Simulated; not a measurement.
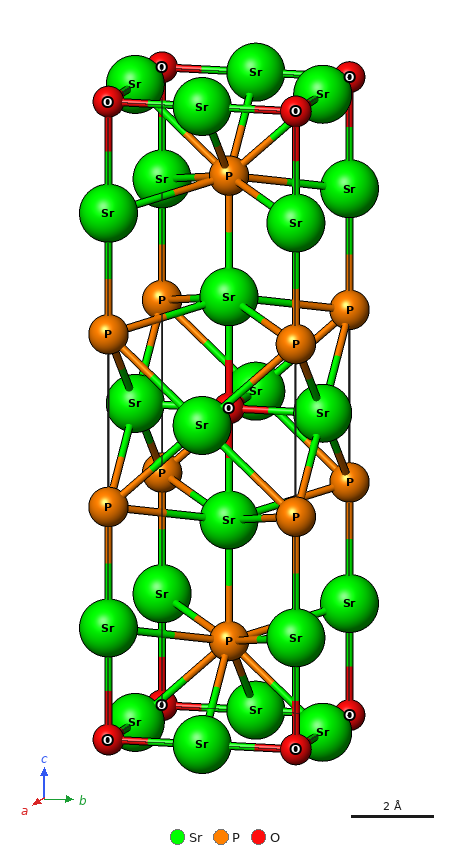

Ball-and-stick drawing of the structure, looking slightly off an axis. The conventional unit cell is drawn as a box.

Sr4P2O, space group I4/mmm (No. 139), a = 4.804 Å, b = 4.804 Å, c = 15.996 Å, α = 90.00°, β = 90.00°, γ = 90.00°. The structure comes from a structure listed in the Materials Project. Earlier steps of the study, as a rule a relaxation of our own, may have changed the cell and positions, so they can lie some per cent off the listed ones. An electronic-structure calculation with the program was run on it.

This one geometry was computed with an electronic-structure code (DFT, plane waves, PAW) at five levels of theory: PBE with spin-orbit coupling, PBE, HSE06, PBE0 and r2SCAN. It was relaxed beforehand with r2SCAN.

> How does the band gap change with the level of theory?

PBE with spin-orbit coupling: a gap of 1.21 eV, indirect; PBE: a gap of 1.22 eV, indirect; r2SCAN: a gap of 1.57 eV, indirect; HSE06: a gap of 1.93 eV, indirect; PBE0: a gap of 2.59 eV, indirect.

> Collect the results in a table.

| level | cutoff (eV) | k-mesh of the run's cell | gap (eV) | pressure (GPa) |
| --- | --- | --- | --- | --- |
| PBE with spin-orbit coupling | 420 | 8×8×8 | 1.21 | 0.5 |
| PBE | 420 | 8×8×8 | 1.22 | 0.5 |
| HSE06 | 420 | 4×4×4 | 1.93 | -0.2 |
| PBE0 | 420 | 4×4×4 | 2.59 | -0.3 |
| r2SCAN | 500 | 8×8×8 | 1.57 | 0.0 |

Gaps are taken on the k-mesh, the band path or extra points of each run.

Run times: 5 timed runs behind this (inputs of 7 atoms) took 7.4 s to 2.1 min of wall time each (median 58 s), on 4 threads of Arm Neoverse V2. Of these: PBE band structure, 7.4 s; r2SCAN single point, 12 s; HSE06 single point, 1.8 min; PBE0 single point, 2.1 min. Each time covers all that its run computed. The hosts were shared, and the program was a development build.
